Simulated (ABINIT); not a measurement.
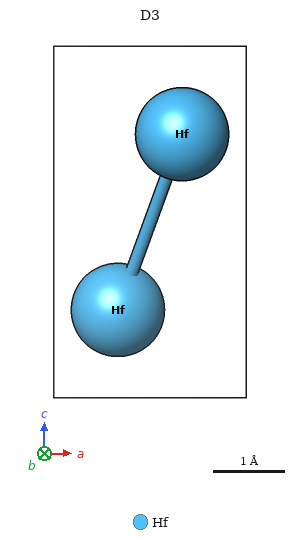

Solid Hf (set up in P6_3/mmc), relaxed (cell and atoms) with several dispersion corrections. The picture shows the result with D3. The picture is a ball-and-stick view of the cell of the calculation, seen along the b axis.

Computed with ABINIT 10.8.3: PBE, JTH PAW PBE v2.0. (plane-wave cutoff 517 eV; k-point mesh 10 × 10 × 5; occupations fermi-dirac; smearing width 0.05 eV; optimiser BFGS; force threshold 0.02 eV/Å; no spin polarisation)

| dispersion correction | volume (Å³/atom) | a (Å) | c (Å) |
| --- | --- | --- | --- |
| none | ? | ? | ? |
| D3 | 21.776 | 3.169 | 5.008 |
| D3(BJ) | 21.811 | 3.171 | 5.010 |
| D4 | 22.191 | 3.189 | 5.038 |

**One row is withheld. What does the calculation give there?**

With none the volume is the largest of the series, above D4 (22.191). The calculation gives 22.511 Å³/atom (a = 3.207 Å, c = 5.056 Å). In order of volume: D3 < D3(BJ) < D4 < none; the spread is 3.4 %.

Whether another phase lies lower wasn't checked.

Wall-clock times with 2 atoms in the input: PBE+D3(BJ) cell relaxation, 66 s; PBE+D3 cell relaxation, 66 s; PBE+D4 cell relaxation, 71 s; PBE cell relaxation, 1.8 min. They ran on one thread of Arm Neoverse V1. Each time covers all that its run computed. The hosts were shared with other jobs.
